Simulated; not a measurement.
# SrYSi₄N₇: band-structure calculation (part 2 of 2)

SrYSi₄N₇ (26 atoms in the cell); DFT r2SCAN, scalar-relativistic, plane waves, PAW, no spin polarisation; cutoff 500 eV, 6×6×4 k-mesh, Gaussian smearing of 0.02 eV. The structure derives from an entry of the Crystallography Open Database.

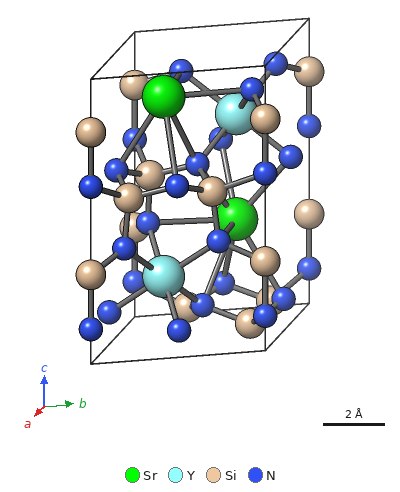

**Figure 1.** The structure as given in the input (ball-and-stick view of the cell of the calculation, seen slightly off an axis). An atom can appear more than once, as a periodic image.

**Output, continued**
```
  k-point 1: bands = ["-32.1027", "-32.1026", "-25.7277", "-25.7276", "-11.7915", "-11.7539", "-11.7514", "-11.7514", "-11.7441", "-11.7441", "-8.6991", "-8.3602", "-7.2461", "-7.2245", "-7.2245", "-7.2098", "-7.1956", "-7.1956", "-6.8490", "-6.4222", "-5.9750", "-5.9650", "-5.9650", "-5.9644", "-5.7490", "-5.7490", "-5.0327", "-5.0327", "-4.8860", "-4.8860", "0.8555", "0.8555", "1.0937", "1.1953", "1.1953", "1.6575", "3.3203", "3.5013", "4.1057", "4.1057", "4.6439", "4.6439", "4.7225", "4.7329", "5.2658", "5.3176", "5.8045", "5.8045", "5.9334", "6.0244", "6.0244", "6.2182", "6.3344", "6.3344", "6.4730", "6.4730", "6.9346", "7.0065", "7.0065", "7.2180", "7.2180", "7.7014", "8.1347", "8.1347", "8.4858", "8.4858", "8.7203", "8.7203", "8.8509", "8.8509", "9.1867", "9.3318", "13.0904", "13.3491", "13.3491", "13.5425", "13.5908", "13.5908", "14.4055", "14.5528", "14.5528", "14.5834", "15.0901", "15.0901", "15.4926", "15.6843", "15.6843", "15.8245", "15.9610", "15.9610", "16.3292", "16.4273", "17.0894", "17.0894", "17.1993", "17.3102", "17.3693", "17.3693", "17.8433", "17.8433", "17.9803", "17.9803", "18.2641", "18.2719", "18.8569", "18.8569", "19.5304", "19.5304", "19.6400", "19.7744", "19.9670", "19.9670", "20.2493", "20.2493", "20.5258", "20.8076", "20.9292", "20.9292", "21.2496", "21.2496", "21.5550", "21.6817", "21.6817", "21.7151", "21.8311", "21.8311", "22.2671", "22.7765", "22.7765", "22.8706", "23.3381", "23.3381", "23.7531", "24.0818", "24.0818", "24.1316", "24.1316"]
  k-point 2: bands = ["-32.1027", "-32.1027", "-25.7277", "-25.7277", "-11.7727", "-11.7727", "-11.7478", "-11.7478", "-11.7478", "-11.7478", "-8.5499", "-8.5499", "-7.2482", "-7.2482", "-7.2109", "-7.2109", "-7.2109", "-7.2109", "-6.5391", "-6.5391", "-6.0318", "-6.0318", "-5.8649", "-5.8649", "-5.8649", "-5.8649", "-4.9504", "-4.9504", "-4.9504", "-4.9504", "1.0115", "1.0115", "1.0115", "1.0115", "1.4403", "1.4403", "3.1924", "3.1924", "4.3925", "4.3925", "4.3925", "4.3925", "4.8470", "4.8470", "5.2914", "5.2914", "5.9037", "5.9037", "5.9037", "5.9037", "6.3494", "6.3494", "6.3970", "6.3970", "6.3970", "6.3970", "7.0440", "7.0440", "7.1120", "7.1120", "7.1120", "7.1120", "8.3693", "8.3693", "8.3693", "8.3693", "8.7182", "8.7182", "8.7182", "8.7182", "9.2591", "9.2591", "13.3850", "13.3850", "13.6413", "13.6413", "13.6413", "13.6413", "14.4870", "14.4870", "14.6080", "14.6080", "14.6080", "14.6080", "15.8030", "15.8030", "15.8030", "15.8030", "15.8363", "15.8363", "16.2703", "16.2703", "17.2718", "17.2718", "17.2718", "17.2718", "17.3828", "17.3828", "17.8218", "17.8218", "17.8875", "17.8875", "17.8875", "17.8875", "19.3595", "19.3595", "19.3595", "19.3595", "19.7997", "19.7997", "19.9925", "19.9925", "19.9925", "19.9925", "20.6457", "20.6457", "21.3540", "21.3540", "21.3540", "21.3540", "21.4403", "21.4403", "21.4403", "21.4403", "21.8879", "21.8879", "22.5516", "22.5516", "23.1513", "23.1513", "23.1513", "23.1513", "23.8863", "23.8863", "24.1532", "24.1532", "24.1532"]
  k-point 20: bands = ["-32.1026", "-32.1026", "-25.7275", "-25.7275", "-11.7715", "-11.7715", "-11.7709", "-11.7709", "-11.7463", "-11.7463", "-8.1397", "-8.1397", "-7.7254", "-7.7254", "-7.2279", "-7.2279", "-7.1969", "-7.1969", "-6.7984", "-6.7984", "-6.2557", "-6.2557", "-5.9637", "-5.9637", "-5.2265", "-5.2265", "-5.1408", "-5.1408", "-4.7950", "-4.7950", "1.3255", "1.3255", "1.7986", "1.7986", "2.8224", "2.8224", "3.2753", "3.2753", "3.3156", "3.3156", "4.3037", "4.3037", "4.4030", "4.4030", "4.9410", "4.9410", "5.1622", "5.1622", "5.3210", "5.3210", "5.7683", "5.7683", "6.1842", "6.1842", "6.6653", "6.6653", "7.0939", "7.0939", "7.2707", "7.2707", "7.4556", "7.4556", "7.5473", "7.5473", "7.8925", "7.8925", "8.1505", "8.1505", "8.4521", "8.4521", "9.0183", "9.0183", "14.3995", "14.3995", "14.6895", "14.6895", "14.9996", "14.9996", "15.1480", "15.1480", "15.6201", "15.6201", "16.0462", "16.0462", "16.1419", "16.1419", "16.2419", "16.2419", "16.6295", "16.6295", "16.8452", "16.8452", "16.8973", "16.8973", "17.1790", "17.1790", "17.5143", "17.5143", "17.6136", "17.6136", "17.9141", "17.9141", "18.4923", "18.4923", "18.5016", "18.5016", "18.9725", "18.9725", "19.3117", "19.3117", "19.4533", "19.4533", "20.3893", "20.3893", "20.7909", "20.7909", "21.0407", "21.0407", "21.0694", "21.0694", "21.5520", "21.5520", "21.5697", "21.5697", "21.9524", "21.9524", "22.1540", "22.1540", "22.5199", "22.5199", "22.8861", "22.8861", "22.9313", "22.9313", "22.9625", "22.9625", "23.5161"]
--- Löwdin populations: 26 sites ---
  site symbol       q [e]
     0     Sr      8.1996
     1     Sr      8.1996
     2      Y     10.0166
     3      Y     10.0166
     4     Si      2.6469
     5     Si      2.6469
     6     Si      2.6469
     7     Si      2.6469
     8     Si      2.6469
     9     Si      2.6469
    10     Si      2.6341
    11     Si      2.6341
    12      N      6.0565
    13      N      6.0565
    14      N      6.0565
    15      N      6.0565
    16      N      6.0565
    17      N      6.0565
    18      N      5.8917
    19      N      5.8917
    20      N      6.0751
    21      N      6.0751
    22      N      6.0751
    23      N      6.0751
    24      N      6.0751
    25      N      6.0751
  spilling = 0.012813 (of n_electrons = 144.000000)
```

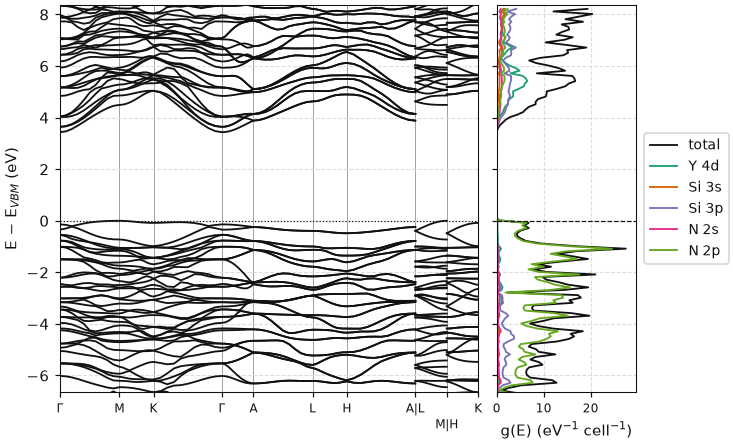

**Figure 2.** Band structure along Γ–M–K–Γ–A–L–H–A|L–M|H–K and density of states (projected on Löwdin-orthogonalised atomic shells), with energies from the valence-band top. There is a gap of 3.44 eV on this path, indirect, from M to Γ.

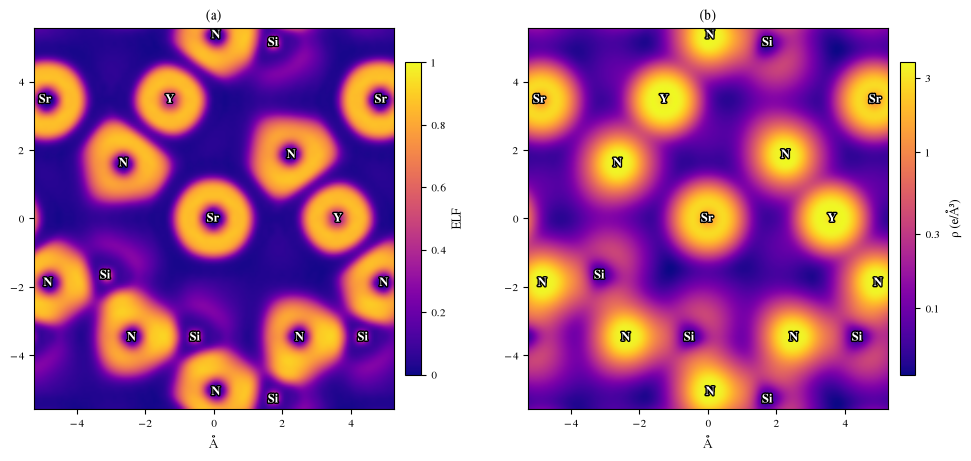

**Figure 3.** (a) ELF; (b) valence pseudo-density on the (110) plane of the conventional cell. Si–N (1.70 Å): ρ is about 1.2 e/Å³ halfway; the ELF peaks at about 0.90 between the atoms, which marks a shared but strongly polarised pair. Y–N (2.30 Å): ρ at the midpoint is about 0.44 e/Å³; the ELF peaks at about 0.85 in the valence shell of N, 0.7 Å from its nucleus, and drops to about 0.15 between the two atoms. Si–N (1.87 Å): the density is about 0.87 e/Å³ at the midpoint; the ELF peaks at about 0.90 between the atoms, which marks a shared but strongly polarised pair. Si–N (1.96 Å): ρ is about 0.74 e/Å³ halfway; the ELF peaks at about 0.90 between the atoms (a polar covalent bond). Away from the nuclei the density in this plane falls to 0.04 e/Å³ at its lowest. The strong features right at Sr and Y lie inside the PAW spheres (semicore, d or f shells) and say nothing about bonding. In a PAW calculation such maps are meaningful between the atoms, not at the nuclei.

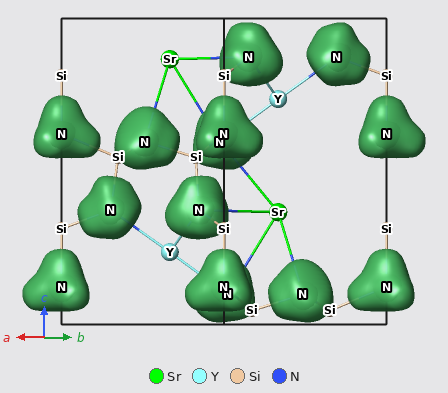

**Figure 4.** Isosurface of the ELF at 0.7 (green), seen along [110]. Only the valence region is drawn (cores and ρ < 0.01 e/Å³ removed). Sticks mark near contacts. The outline is the cell set on symmetry axes. Values along the shortest contacts: Si–N (1.70 Å): the ELF peaks at about 0.90 between the atoms (a shared but strongly polarised pair). Y–N (2.30 Å): the ELF peaks at about 0.85 in the valence shell of N, 0.6 Å from its nucleus, and drops to about 0.15 between the two atoms.

**Key numbers**

```csv
quantity,value
outcome,converged
space group (tolerance 0.01 Å),P6₃mc (186)
electrons treated,144
free energy,−25367.8765 eV
Fermi energy,11.219 eV
gap on the k-point mesh,3.44 eV
gap on the band path,3.44 eV
pressure,0.00 GPa
largest force (length of the vector),0.003 eV/Å
hardware,"8 threads of AMD EPYC (Zen 5), 128 GiB of memory available, shared host"
wall time,56 s (CPU time 7.2 min)
peak memory,5.1 GiB
```
